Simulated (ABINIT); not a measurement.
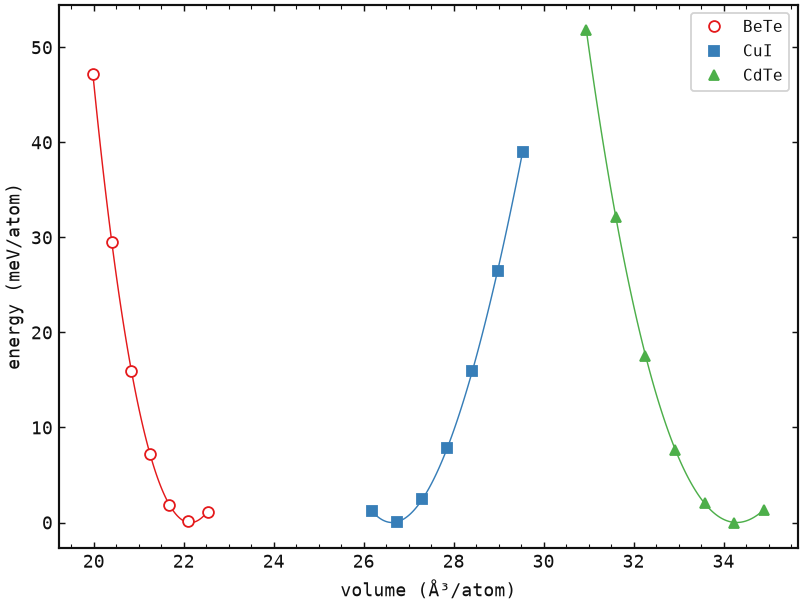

Computed with ABINIT 10.8.3: plane-wave DFT, no spin polarisation; energies at scaled volumes of the given cell, shape and fractions fixed, counted from the fit's minimum, third-order Birch-Murnaghan fit. Level: WC.

- occupations: Fermi–Dirac
- smearing width: 0.05 eV
- potentials: JTH PAW PBE v2.0

Energy against volume, with one curve for each compound, for BeTe, CdTe and CuI (all in space group F-43m (No. 216)).

Settings that differ: BeTe: wave cutoff 408 eV, k mesh 8×8×8; CuI: wave cutoff 707 eV, k mesh 8×8×8; CdTe: wave cutoff 463 eV, k mesh 7×7×7.

The fitted equilibrium volumes, smallest first, are BeTe 22.147, CuI 26.633, CdTe 34.291 Å³/atom. The fitted bulk moduli, smallest first, are CdTe 41.8, CuI 49.0, BeTe 58.9 GPa.

Keep in mind: pressures at fixed basis lie under the slope of the energies; the cutoff is too low for a sound stress, which is left out (BeTe, CdTe).

Input of one of the runs behind the figure:
```
ndtset 7
getwfk -1
scalecart1 3*0.9795861087
scalecart2 3*0.9864848297
scalecart3 3*0.9932883884
scalecart4 3*1.0000000000
scalecart5 3*1.0066227096
scalecart6 3*1.0131594038
scalecart7 3*1.0196128224

pp_dirpath "./"
pseudos "I.GGA_PBE-JTH.xml, Cu.GGA_PBE-JTH.xml"

acell 8.1016119478 8.1016119478 8.1016119478
rprim
     0.0000000000     0.7071067812     0.7071067812
     0.7071067812     0.0000000000     0.7071067812
     0.7071067812     0.7071067812     0.0000000000
ntypat 2
znucl 53 29
natom 2
typat 1 2
xred
     0.0000000000     0.0000000000     0.0000000000
     0.7500000000     0.7500000000     0.7500000000

ecut 26.0
pawecutdg 48.0

kptopt 1
ngkpt 8 8 8
nshiftk 1
shiftk 0.0 0.0 0.0

ixc 23

nband 17
occopt 3
tsmear 0.00183747

nstep 100
tolvrs 1.0e-9

iomode 3
prtwf 1
prtden 0
prteig 0
prtebands 0
enunit 2
```

Launched with:
```bash
abinit run.abi > log 2>&1
```

Run times: 3 timed runs behind this (WC equation of state; inputs of 2 atoms) took 45 s to 4.4 min of wall time each, on one thread of various Arm Neoverse and Intel Xeon processors. The hosts were shared with other jobs.
